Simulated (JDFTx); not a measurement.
## Energy of LaP along an even scaling of the cell

System: LaP (2 atoms in the cell).
Method: Kohn-Sham DFT of a periodic cell, r2SCAN, SG15-PBE-1.2, no spin polarisation (JDFTx 1.7.0 (patched build)).

The 7 runs differ only in the geometry, by an even scaling of the cell at fixed fractional positions. The structure derives from an entry of the Crystallography Open Database.

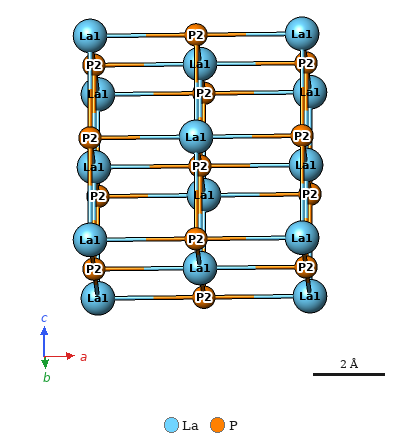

Figure 1. The structure of run 4 (ball-and-stick view of the cell 4 times as large as that of the calculation, set on its symmetry axes, seen at an oblique angle; atoms are numbered from 1 in the order of the input). An atom can appear more than once, as a periodic image.

### Input of run 4
```
lattice \
    0.0000000000     5.6927999504     5.6927999504 \
    5.6927999504     0.0000000000     5.6927999504 \
    5.6927999504     5.6927999504     0.0000000000
coords-type Cartesian
ion La     0.0000000000     0.0000000000     0.0000000000 1
ion P      5.6927999504     5.6927999504     5.6927999504 1

ion-species pseudo/La.upf
ion-species pseudo/P.upf
elec-cutoff 40 320
elec-ex-corr mgga-x-r2scan mgga-c-r2scan
kpoint-folding 6 6 6
elec-smearing Fermi 0.0018374661
elec-n-bands 14
electronic-SCF nIterations 100 energyDiffThreshold 1e-09
electronic-minimize nIterations 30 energyDiffThreshold 1e-7
forces-output-coords Cartesian

dump-name run.$VAR
dump End Ecomponents EigStats BandEigs Kpoints Forces Stress
```

Command:
```bash
jdftx -c 2 -i LaP.in -o LaP.out
```

Lattice vectors (Å) and fractional positions of run 4:
```
   0.000000    3.012500    3.012500
   3.012500    0.000000    3.012500
   3.012500    3.012500    0.000000
La  0.000000  0.000000  0.000000
P   0.500000  0.500000  0.500000
```

Run 3 differs from it as follows:
```diff
-    0.0000000000     5.6927999504     5.6927999504 \
-    5.6927999504     0.0000000000     5.6927999504 \
-    5.6927999504     5.6927999504     0.0000000000
+    0.0000000000     5.6545920881     5.6545920881 \
+    5.6545920881     0.0000000000     5.6545920881 \
+    5.6545920881     5.6545920881     0.0000000000
-ion P      5.6927999504     5.6927999504     5.6927999504 1
+ion P      5.6545920881     5.6545920881     5.6545920881 1
```

### Results, with one run withheld

```tsv
run	volume per atom (Å³)	free energy per atom, from the lowest run given (meV)	pressure (GPa)
1	25.699	48.36	7.46
2	26.245	26.57	5.34
3	26.792	?	?
4	27.339	3.01	1.68
5	27.886	0.00	0.10
6	28.432	2.11	−1.32
7	28.979	8.85	−2.62
```

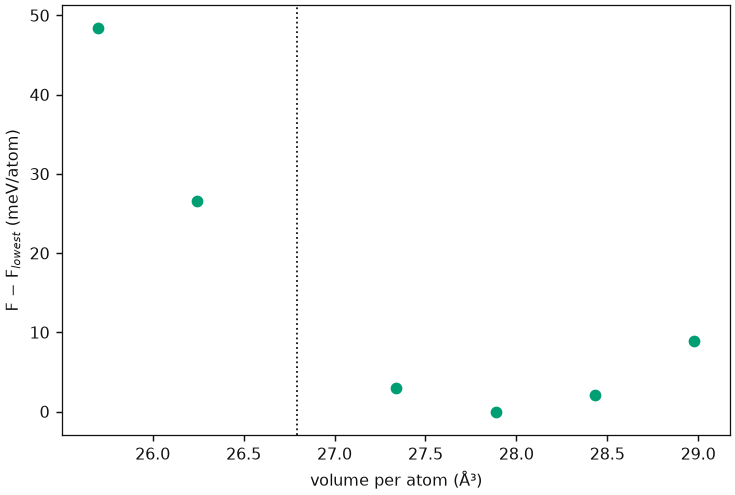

Figure 2. Free energy per atom of the runs given; the dotted line marks run 3.

Estimate the energy of run 3 from the others.

A cubic polynomial in V^(−2/3) (the Birch–Murnaghan form), fitted to the 6 runs given, misses them by at most 0.01 meV per atom. With x = V^(−2/3) − 0.11006 Å⁻², it reads F = 2.5165 + 3571.3 x + 1.2633e+06 x² + 5.616e+05 x³ (meV per atom). At run 3 it gives 11.66 meV per atom, and the run itself gives 11.67. The slope of the fit gives a pressure −dF/dV of 3.42 GPa there, and the run prints 3.42 GPa. The fit has its minimum at 27.924 Å³ per atom, where V d²F/dV² gives 75.9 GPa: the bulk modulus at this level, since symmetry fixes the shape and the positions.

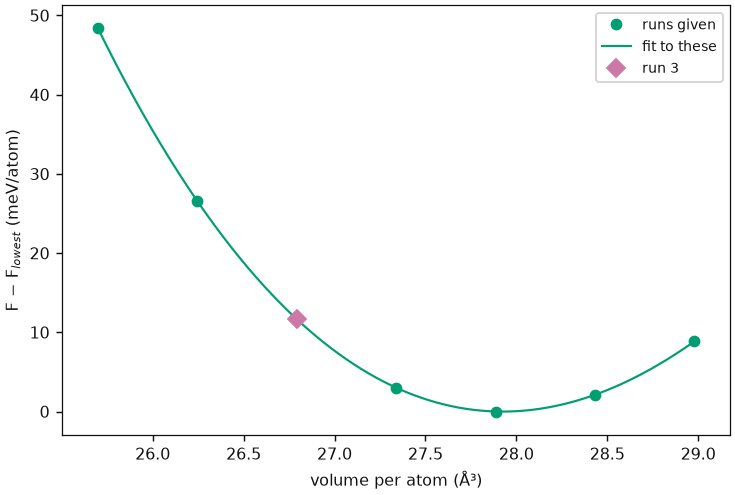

Figure 3. The fit and the withheld run.

### Some lines of the output (run 3)
```
[...]
unit cell volume = 361.605
     Etot =      -38.6836752362305845
        F =      -38.6837332800531044
	HOMO-LUMO gap: +0.007260
	Optical gap  : +0.021126 at state 9 ( [ +0.000000 +0.333333 +0.333333 ] spin 0 )
```

Notes: Points of doubt noted for this run: metagga forces on grid.

Run times: 7 timed runs behind this (r2SCAN equation of state; inputs of 2 atoms) took 2 to 2.5 min of wall time each (median 2.3 min), on 2 threads of Intel Xeon 6975P-C (Granite Rapids). The hosts were shared with other jobs, which can slow a run.
